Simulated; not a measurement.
Given this structure:

```xyz
5
Lattice="4.0023 0.0000 0.0000 -2.0012 3.4661 0.0000 0.0000 0.0000 4.8563" Properties=species:S:1:pos:R:3 pbc="T T T"
Al    0.0000    0.0000    0.0000
Al    0.0000    2.3107    3.1422
Al    2.0012    1.1554    1.7141
Ni    0.0000    2.3107    0.7131
Ni    2.0012    1.1554    4.1432
```

### Before looking at a picture, describe the arrangement of atoms.

Chemical formula Al3Ni2. The lattice is primitive hexagonal and the space group P-3m1 (No. 164). The cell has 5 atoms, namely 3 Al, 2 Ni.

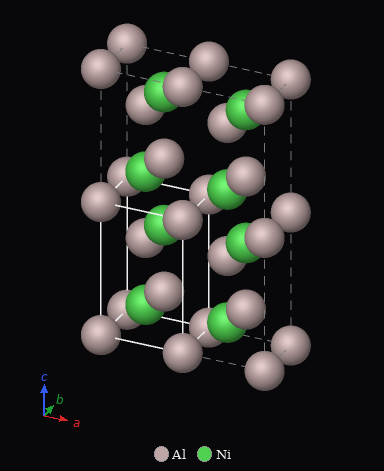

Spheres-only drawing of the structure, looking slightly off an axis. The solid frame is a single conventional unit cell within a 2×1×2 block. Colours: aluminium light grey, nickel green.

The cell started as a structure listed in the Materials Project. Later steps of the study changed the cell or its atoms. The atoms were relaxed in a fixed cell with the program, DFT PBE, scalar-relativistic, plane waves, PAW.

At this level of theory the cell isn't at rest (compressed, at 4 GPa), so its distances can differ from those at equilibrium, the more so the softer the solid.

The PBE relaxation behind this (5 atoms in its input) took 19 s on one thread of Intel Xeon 6975P-C (Granite Rapids), with a peak memory of 0.5 GiB. Command: `dft run input.yaml --threads 1 --pin off --max-ram 2560MiB --backend cpu --events-out ev --progress --plain --runs-dir out`. The host was shared, so the time is rough. The program was a development build.
